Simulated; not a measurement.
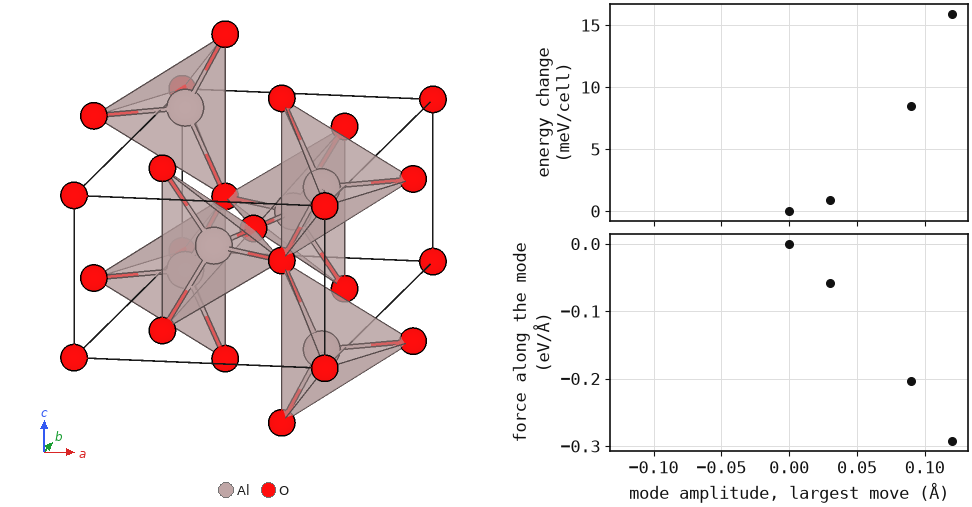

Plotted: energy change and force along the mode against mode amplitude for Al₂O₃, space group Pnnm (No. 58). The cell is drawn beside the plot.

Structure:
```xyz
10
Lattice="4.6290 0.0000 0.0000 0.0000 9.6088 0.0000 0.0000 0.0000 2.9954" Properties=species:S:1:pos:R:3 pbc="T T T"
Al    1.9208    3.1786    1.4977
Al    2.7081    6.4302    1.4977
Al    4.2353    1.6258    0.0000
Al    0.3937    7.9830    0.0000
O     3.3914    2.1389    1.4977
O     0.0000    0.0000    0.0000
O     3.5520    6.9433    0.0000
O     1.0769    2.6655    0.0000
O     1.2376    7.4699    1.4977
O     2.3145    4.8044    1.4977
```

Displacement pattern for amplitude 1 (x, y, z for each atom, in the order of the cell):
```tsv
atom	x	y	z
Al1	-0.69	0.12	0.00
Al2	0.69	-0.12	0.00
Al3	-0.69	-0.12	0.00
Al4	0.69	0.12	0.00
O5	-0.93	-0.37	0.00
O6	0.00	0.00	0.00
O7	0.93	-0.37	0.00
O8	-0.93	0.37	0.00
O9	0.93	0.37	0.00
O10	0.00	0.00	0.00
```

How it was computed, with an electronic-structure code: a normal mode of the cell frozen into a crystal at growing amplitude, by plane-wave density functional theory with PAW datasets, free energies less that of the undisturbed cell; scalar-relativistic. Level: r2SCAN, no spin polarisation.

```csv
setting,value
wave cutoff,500 eV
k mesh,6×4×8
occupations,Gaussian
smearing width,0.05 eV
k shift,"(0, 0, 0) (mesh steps)"
start,relaxed
```

The points at mode amplitude −0.12 Å and −0.06 Å are left out of the plot. What values does the calculation give there?

| mode amplitude, largest move (Å) | energy change (meV/cell) | force along the mode (eV/Å) |
| --- | --- | --- |
| −0.12 | 9.9 | 0.1477 |
| −0.06 | 2.8 | 0.0873 |

Cost: 6 of the runs behind this (r2SCAN single point; inputs of 10 atoms) took 18 to 21 s of wall time each (median 19 s), on 2 threads of Intel Xeon Platinum 8259CL (Skylake/Cascade Lake). Launch command: `dft run input.yaml --threads 2 --pin off --max-ram 5120MiB --backend cpu --events-out ev --progress --plain --runs-dir out`. The hosts were shared, and the program was a development build.
